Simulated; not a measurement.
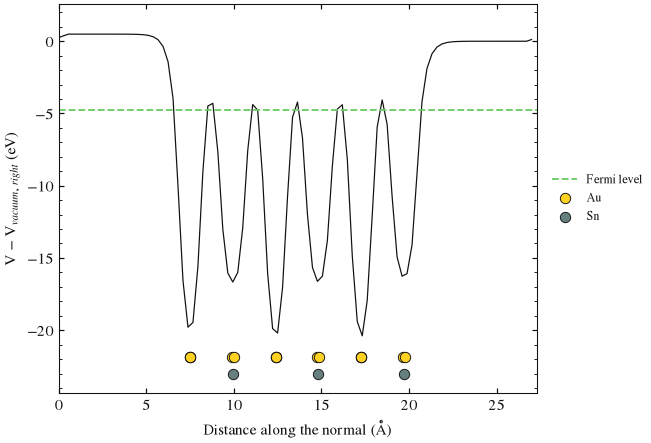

Plane-averaged electrostatic potential energy of an electron across the slab; circles at the bottom mark the heights of the atoms. System: a (001) slab cut from SnAu$_{5}$ (R32), unrelaxed, ended by SnAu₂ above and Au below, 18 atoms in the cell. Level of theory: DFT PBE, scalar-relativistic, plane waves, PAW, no spin polarisation, 9×9×1 k mesh, Gaussian smearing of 0.1 eV.

The work function is 4.75 eV at the right face and 5.24 eV at the left. The vacuum level is 0.49 eV higher at the left than at the right, so the slab carries a dipole along its normal; the ramp in the vacuum, at or near the edge of the plot, is the dipole correction that keeps each side flat. The outermost atoms are 12.3 Å apart, which leaves 15.0 Å of vacuum in a cell 27.3 Å high.

Spin-orbit coupling is left out, which matters for Au.

Run time: the PBE single point behind this (18 atoms in its input) needed 35 s of wall time on 8 threads of Arm Neoverse V1, with a peak memory of 4.7 GiB. The host was shared, so the time is rough. The program was a development build.
